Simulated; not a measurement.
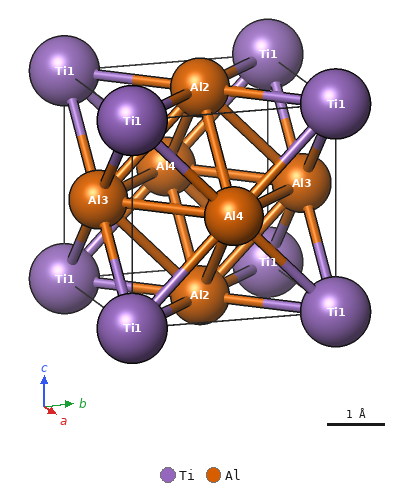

**Figure 1.** The input geometry of run A (ball-and-stick view of the cell of the calculation, seen slightly off an axis; atoms are numbered from 1 in the order of the input).

## TiAl₃: a changed input and its effect

System: TiAl₃ (4 atoms in the cell).
Method of run A: DFT, PBE, dispersion d4, plane waves, PAW, no spin polarisation.

The structure derives from a Materials Project entry. Text and figures count atoms from 1; the logs count them from 0 in places.

**Input file, run A**
```yaml
crystal:
  lattice:
    - [3.8137083131, 0.0, 0.0]
    - [0.0, 3.8137083131, 0.0]
    - [0.0, 0.0, 3.8137083131]
  atoms:
    - { symbol: Ti, position: [0.0, 0.0, 0.0] }
    - { symbol: Al, position: [0.5, 0.5, 0.0] }
    - { symbol: Al, position: [0.5, 0.0, 0.5] }
    - { symbol: Al, position: [0.0, 0.5, 0.5] }
basis:
  ecutwfc: 420
kpoints:
  mp_grid: { grid: [10, 10, 10], shift: [0.5, 0.5, 0.5] }
hamiltonian:
  xc: pbe
  dispersion: d4
scf:
  occupations: { method: gaussian, width: 0.1 }
output:
  forces: true
  eigenvalues: true
  stress: true
```

Launched with:
```bash
dft run input.yaml --threads 1 --pin off --max-ram 2560MiB --backend cpu --events-out ev --progress --plain --runs-dir out
```

Hardware: 1 thread of Arm Neoverse V2, 24 GiB of memory available, shared host.

**Output, shortened to warnings, some set-up lines, iterations and results (run A)**
```
Basis set: ecut = 420 eV, 1045 PW (Γ), exchange–correlation on 54×54×54 points (8 copies of the dense FFT grid, shifted against one another)
Symmetry: 48 space group operations
k-points: 35 of 1000
Initial density: superposition of atomic densities (neutral atoms: chi_scale 0, normalization atom), corrected by the library's trained network
[...]
SCF iter   1: F=—  HF=-4114.763689 eV  |F-HF|=—  |Δ(HF+E_count)|=         —  Δρ=2.73e-3  dr2=8.62e-3  ethr=1.77e-3  ⟨swp⟩=5.5  Hψ=3022  notcnv=0
SCF iter   2: F=—  HF=-4114.762922 eV  |F-HF|=—  |Δ(HF+E_count)|=   7.67e-4  Δρ=2.06e-3  dr2=5.13e-3  ethr=4.10e-5  ⟨swp⟩=1.0  Hψ=805  notcnv=0
SCF iter   3: F=—  HF=-4114.762085 eV  |F-HF|=—  |Δ(HF+E_count)|=   8.37e-4  Δρ=3.01e-4  dr2=1.86e-5  ethr=2.44e-5  ⟨swp⟩=2.0  Hψ=617  notcnv=0
SCF iter   4: F=—  HF=-4114.761951 eV  |F-HF|=—  |Δ(HF+E_count)|=   1.34e-4  Δρ=8.05e-5  dr2=1.18e-6  ethr=8.86e-8  ⟨swp⟩=2.1  Hψ=884  notcnv=0
SCF iter   5: F=-4114.761951 eV  HF=-4114.761951 eV  |F-HF|=9.21e-9  |Δ(HF+E_count)|=   3.47e-7  Δρ=1.36e-5  dr2=4.98e-8  ethr=5.61e-9  ⟨swp⟩=2.6  Hψ=830  notcnv=0
SCF iter   6: F=-4114.761951 eV  HF=-4114.761951 eV  |F-HF|=1.35e-10  |Δ(HF+E_count)|=   4.91e-9  Δρ=1.44e-6  dr2=2.92e-10  ethr=2.37e-10  ⟨swp⟩=2.3  Hψ=1672  notcnv=0
SCF 1 converged in 6 iterations: F = -4114.761951 eV  dr2 = 2.92e-10
SCF converged after 6 iterations
Free energy (F): -4114.761951 eV
Harris-Foulkes:  -4114.761951 eV  (|F-HF|=1.35e-10)
Internal energy: -4114.749212 eV  (E = F + TS)
E sigma→0 (E₀):  -4114.755582 eV
Entropy (-TS):   -0.012739 eV (-3.185 meV/atom)
Fermi energy:    11.891683 eV
--- Per-component energies (eV) ---
  E_band       = -118.157466
  E_kinetic    = 354.555595
  E_local      = -1131.564113  (includes V_loc(G=0)·N_el)
  E_nonlocal   = 42.255496
  E_hartree    = 508.865200
  E_xc         = -222.023766
  E_vxc        = -215.867776  (∫ρ·V_xc dr)
  E_paw        = -2452.472197  (= ΣΔE_a)
  E_vpaw       = -185.266903  (= ΣTr[D̂ρ^β])
  E_aug_tail   = 0.000111  (compensation charges beyond the density's cutoff)
  E_ewald      = -1212.884744
  E_disp       = -1.480796  (pairwise vdW)
  E_smearing   = -0.012739  (= −TS)
  E_closure    = -0.000000  (closes the sum)
  Σ components = -4114.761951   (vs F -4114.761951, Δ=0.00e0)
--- Forces (eV/Å), atoms counted from 1 ---
  atom   1  Ti     0.00000000     0.00000000     0.00000000
  atom   2  Al     0.00000000     0.00000000     0.00000000
  atom   3  Al     0.00000000    -0.00000000     0.00000000
  atom   4  Al     0.00000000    -0.00000000    -0.00000000
  max |Σ_I F_I| component: 1.86e-30 eV/Å
--- Stress (GPa, compression-positive) ---
       13.403130      -0.000000       0.000000
        0.000000      13.403130       0.000000
        0.000000       0.000000      13.403130
  P = ⅓ Tr σ = 13.4031 GPa (134.031 kbar)
```

For run B the input was changed thus:
```diff
-  mp_grid: { grid: [10, 10, 10], shift: [0.5, 0.5, 0.5] }
+  mp_grid: { grid: [10, 10, 10] }
-  dispersion: d4
```

Predict how the results change.

The total energies belong to different models, so their difference says nothing on which is more stable or more accurate. The pressure goes from 13.40 to 17.55 GPa. The number of SCF iterations is the same. The irreducible k-points go from 35 to 56.

**Output, shortened to warnings, some set-up lines, iterations and results (run B)**
```
Basis set: ecut = 420 eV, 1045 PW (Γ), exchange–correlation on 54×54×54 points (8 copies of the dense FFT grid, shifted against one another)
Symmetry: 48 space group operations
k-points: 56 of 1000
Initial density: superposition of atomic densities (neutral atoms: chi_scale 0, normalization atom), corrected by the library's trained network
[...]
SCF iter   1: F=—  HF=-4113.284805 eV  |F-HF|=—  |Δ(HF+E_count)|=         —  Δρ=2.72e-3  dr2=8.17e-3  ethr=1.77e-3  ⟨swp⟩=5.5  Hψ=4839  notcnv=0
SCF iter   2: F=—  HF=-4113.284095 eV  |F-HF|=—  |Δ(HF+E_count)|=   7.10e-4  Δρ=2.02e-3  dr2=4.83e-3  ethr=3.89e-5  ⟨swp⟩=1.0  Hψ=1288  notcnv=0
SCF iter   3: F=—  HF=-4113.283317 eV  |F-HF|=—  |Δ(HF+E_count)|=   7.78e-4  Δρ=3.10e-4  dr2=2.08e-5  ethr=2.30e-5  ⟨swp⟩=2.1  Hψ=1020  notcnv=0
SCF iter   4: F=—  HF=-4113.283181 eV  |F-HF|=—  |Δ(HF+E_count)|=   1.36e-4  Δρ=7.81e-5  dr2=1.09e-6  ethr=9.92e-8  ⟨swp⟩=2.1  Hψ=1412  notcnv=0
SCF iter   5: F=-4113.283181 eV  HF=-4113.283181 eV  |F-HF|=2.17e-8  |Δ(HF+E_count)|=   3.20e-7  Δρ=8.87e-6  dr2=3.92e-8  ethr=5.18e-9  ⟨swp⟩=2.8  Hψ=1385  notcnv=0
SCF iter   6: F=-4113.283181 eV  HF=-4113.283181 eV  |F-HF|=1.35e-9  |Δ(HF+E_count)|=   3.03e-9  Δρ=1.25e-6  dr2=1.61e-9  ethr=1.87e-10  ⟨swp⟩=2.4  Hψ=2656  notcnv=0
SCF 1 converged in 6 iterations: F = -4113.283181 eV  dr2 = 1.61e-9
SCF converged after 6 iterations
Free energy (F): -4113.283181 eV
Harris-Foulkes:  -4113.283181 eV  (|F-HF|=1.35e-9)
Internal energy: -4113.273878 eV  (E = F + TS)
E sigma→0 (E₀):  -4113.278530 eV
Entropy (-TS):   -0.009304 eV (-2.326 meV/atom)
Fermi energy:    11.924835 eV
--- Per-component energies (eV) ---
  E_band       = -118.141897
  E_kinetic    = 354.574240
  E_local      = -1131.613477  (includes V_loc(G=0)·N_el)
  E_nonlocal   = 42.269544
  E_hartree    = 508.889395
  E_xc         = -222.022132
  E_vxc        = -215.866285  (∫ρ·V_xc dr)
  E_paw        = -2452.486816  (= ΣΔE_a)
  E_vpaw       = -185.283347  (= ΣTr[D̂ρ^β])
  E_aug_tail   = 0.000111  (compensation charges beyond the density's cutoff)
  E_ewald      = -1212.884744
  E_smearing   = -0.009304  (= −TS)
  E_closure    = 0.000000  (closes the sum)
  Σ components = -4113.283181   (vs F -4113.283181, Δ=0.00e0)
--- Forces (eV/Å), atoms counted from 1 ---
  atom   1  Ti    -0.00000000    -0.00000000     0.00000000
  atom   2  Al     0.00000000    -0.00000000    -0.00000000
  atom   3  Al     0.00000000    -0.00000000    -0.00000000
  atom   4  Al     0.00000000     0.00000000     0.00000000
  max |Σ_I F_I| component: 4.44e-31 eV/Å
--- Stress (GPa, compression-positive) ---
       17.545553       0.000000       0.000000
        0.000000      17.545553       0.000000
        0.000000       0.000000      17.545553
  P = ⅓ Tr σ = 17.5456 GPa (175.456 kbar)
```

**The two runs side by side**

| quantity | run A | run B |
| --- | --- | --- |
| outcome | converged | converged |
| free energy per atom (eV) | −1028.6905 | −1028.3208 |
| energy per atom, smearing taken to zero (eV) | −1028.6889 | −1028.3196 |
| gap on the mesh (eV) | 0.00 | 0.00 |
| pressure (GPa) | 13.40 | 17.55 |
| largest force (eV/Å) | 0.000 | 0.000 |
| SCF iterations | 6 | 6 |
| irreducible k-points | 35 | 56 |
| plane waves at Γ | 1045 | 1045 |
| wall time (shared host) | 1.8 s | 2.2 s |

For run A: The cell is under a pressure of 13.4 GPa at this level, so it is not at its volume of zero pressure. For run B: The cell is under a pressure of 17.5 GPa at this level, so it is not at its volume of zero pressure.
